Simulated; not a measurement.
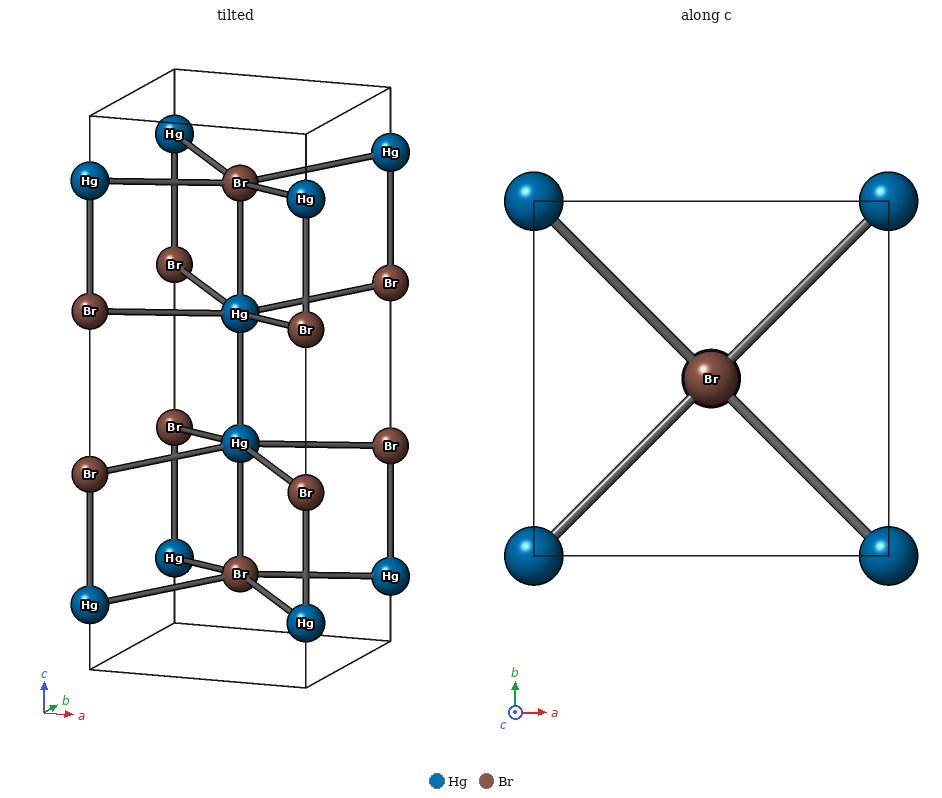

This ball-and-stick model is shown slightly off an axis and along the c axis. The frame is the conventional unit cell; atoms at its boundary are shown with their periodic copies.

HgBr, space group I4/mmm (No. 139), a = 4.411 Å, b = 4.411 Å, c = 10.786 Å, α = 90.00°, β = 90.00°, γ = 90.00°. The cell started as a structure based on an entry of the Crystallography Open Database. The cell was then strained or its atoms displaced on purpose. A calculation with the program used it as input.

This one geometry was computed with an electronic-structure code (DFT, plane waves, PAW) at three levels of theory: HSE06, PBE and r2SCAN.

### How does the band gap change with the level of theory?

PBE: a gap of 1.42 eV, indirect; r2SCAN: a gap of 1.76 eV, indirect; HSE06: a gap of 2.25 eV, indirect.

### Collect the results in a table.

| level | cutoff (eV) | k-mesh of the run's cell | gap (eV) | pressure (GPa) |
| --- | --- | --- | --- | --- |
| HSE06 | 420 | 6×6×6 | 2.25 | 7.1 |
| PBE | 420 | 8×8×8 | 1.42 | 8.3 |
| r2SCAN | 500 | 8×8×8 | 1.76 | 6.8 |

Gaps are taken on the k-mesh, the band path or extra points of each run.

Wall times with 4 atoms in the input: PBE single point, 3.4 s; r2SCAN single point, 7.7 s; HSE06 single point, 2.8 min. They ran on 4 threads of Arm Neoverse V2. Each time covers all that its run computed. The hosts were shared with other jobs. The program was a development build.
